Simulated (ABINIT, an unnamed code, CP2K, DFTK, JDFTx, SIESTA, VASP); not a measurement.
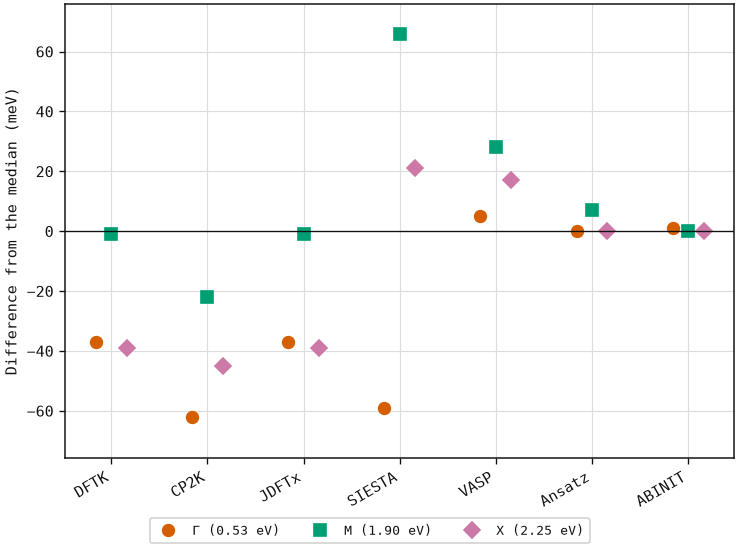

Lowest conduction level at each named k point, counted from the valence-band top at Γ, for Cu2O, space group Pn-3m, 6 atoms in the cell; cubic a = 4.260 Å. Seven programs ran PBE (no spin polarisation, no spin-orbit coupling) on the same cell and 6×6×6 k mesh. The plot shows each result less the median of the plane-wave runs, which the legend gives.

> How well do the programs agree?

The plane-wave programs (unnamed code, VASP, DFTK, ABINIT and JDFTx) agree within 57 meV at these points; their potentials differ as well, also in the shells treated as valence. SIESTA departs by up to +66 meV (at M) and CP2K departs by up to −62 meV (at Γ).

```
program         kind  valence electrons  Γ (eV)  M (eV)  X (eV)
   DFTK  plane waves                 88   0.497   1.896   2.212
   CP2K  local basis                 56   0.472   1.875   2.206
  JDFTx  plane waves                 88   0.497   1.896   2.212
 SIESTA  local basis                 88   0.475   1.963   2.272
   VASP  plane waves                 56   0.539   1.925   2.268
 unnamed  plane waves                 88   0.534   1.904   2.251
 ABINIT  plane waves                 88   0.535   1.897   2.251
```

Settings. dojo.nc.sr.pbe.v0_4_1.standard.upf (PBE), 1252 eV cutoff, Fermi-Dirac smearing of 0.05 eV (DFTK 0.8.2). POTENTIAL_UZH Cu GTH-PBE-q11, O GTH-PBE-q6; TZVP-MOLOPT-PBE-GTH basis, Gaussian smearing of 0.011 eV (CP2K). PseudoDojo-SR-PBE-0.5-standard, 1252 eV cutoff, Fermi-Dirac smearing of 0.05 eV (JDFTx 1.7.0 (patched build)). PseudoDojo 0.4 standard (PBE files), Fermi-Dirac smearing of 0.05 eV (SIESTA). VASP PAW PBE potentials, release 64 (Cu, O), 520 eV cutoff, Fermi-Dirac smearing of 0.05 eV (VASP). Unnamed-code PAW, 420 eV cutoff, Fermi-Dirac smearing of 0.05 eV (unnamed code). JTH PAW PBE v2.0, 707 eV cutoff, Fermi-Dirac smearing of 0.05 eV (ABINIT 10.8.3 (patched build)).

LDA, GGA and most meta-GGA functionals understate gaps. SIESTA and CP2K: the basis of atomic orbitals isn't converged, which shifts gaps and empty levels.

How long it took:

- unnamed code: 3.6 s of wall time on 2 threads of an Intel Xeon at 2.7 GHz, started by `dft run input.yaml --threads 2 --pin off --max-ram 5120MiB --backend cpu --events-out ev --progress --plain --runs-dir out`.
- VASP: on 1 core of an Intel Xeon Platinum 8559C (Emerald Rapids), started by `mpirun -np 1 vasp_std > vasp.out`.
- DFTK: on 1 thread of an Intel Xeon Platinum 8488C (Sapphire Rapids), started by `julia --threads=1 run.jl`.
- ABINIT: on 1 thread of an Arm Neoverse V1, started by `python run.py`.
- JDFTx: on 1 thread of an Arm Neoverse V1, started by `jdftx -c 1 -i Cu2O.in -o Cu2O.out`.
- SIESTA: on 1 thread of an AMD EPYC 7R43 (Zen 3), started by `siesta Cu2O.fdf > Cu2O.out 2>&1`.
- CP2K: on 1 thread of an Arm Neoverse V2, started by `OMP_NUM_THREADS=1 cp2k.psmp -i cu2o_scf.inp -o cu2o_scf.out`.

Timed once on a shared host, so it is rough. A run may also have computed things that aren't shown. The unnamed code was a development build.
